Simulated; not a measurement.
Read the following structure.

```xyz
4
Lattice="4.0148 0.0000 0.0000 0.0000 4.0148 0.0000 0.0000 0.0000 5.8953" Properties=species:S:1:pos:R:3 pbc="T T T"
Al    0.0000    0.0000    0.0000
As    0.0000    2.0074    1.4738
Al    2.0074    2.0074    2.9477
As    2.0074    0.0000    4.4215
```

> Describe what this structure looks like.

The solid is AlAs. It is body-centred tetragonal, space group I-4m2 (No. 119). The cell holds 4 atoms (2 Al, 2 As), Z = 2. The Al atoms are each bonded to four As in a tetrahedral arrangement at 2.49 Å. Each As atom has four Al in a tetrahedral arrangement at 2.49 Å around it. The bonds build a three-dimensional framework.

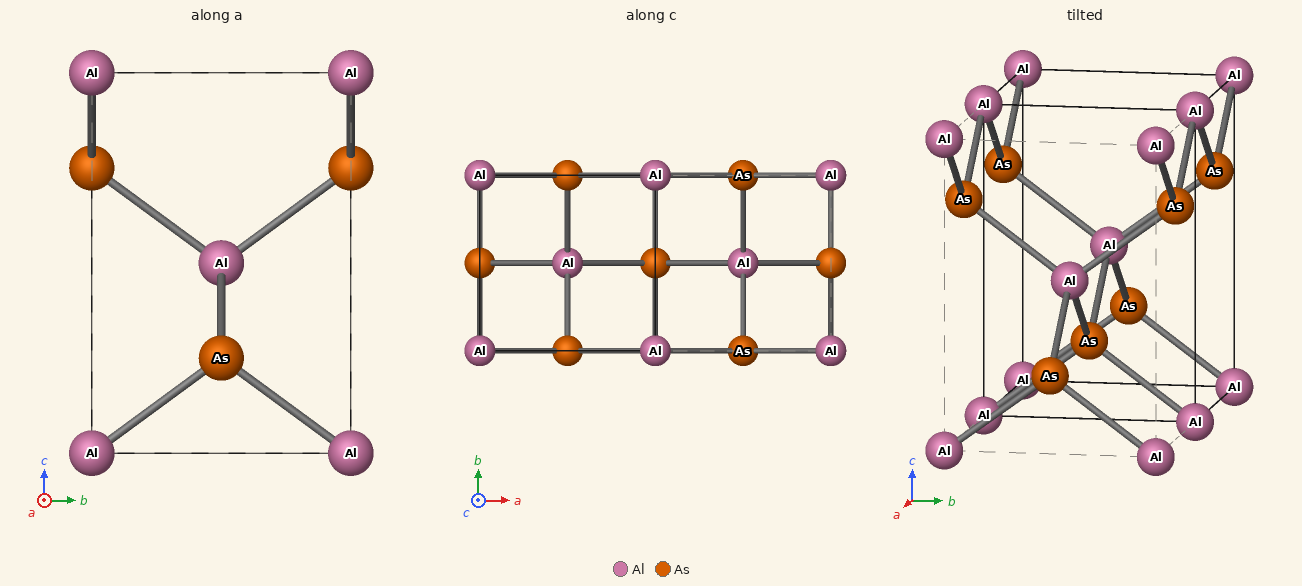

The crystal in a ball-and-stick representation, seen along the a axis, along the c axis and slightly off an axis. One conventional unit cell is drawn solid; the view covers 2×1×1 cells. Colours: aluminium pink, arsenic orange.

Its origin is a structure based on an entry of the Crystallography Open Database. The cell was then strained or its atoms displaced on purpose. An electronic-structure calculation with the program was run on it.

Time and hardware: the HSE06 single point behind this (2 atoms in its input) took 35 s on 4 threads of Arm Neoverse V1, with a peak memory of 1.3 GiB. Command: `dft run input.yaml --threads 4 --pin off --max-ram 5529MiB --backend cpu --events-out ev --progress --plain --runs-dir out`. The host was shared with other jobs. The program was a development build.
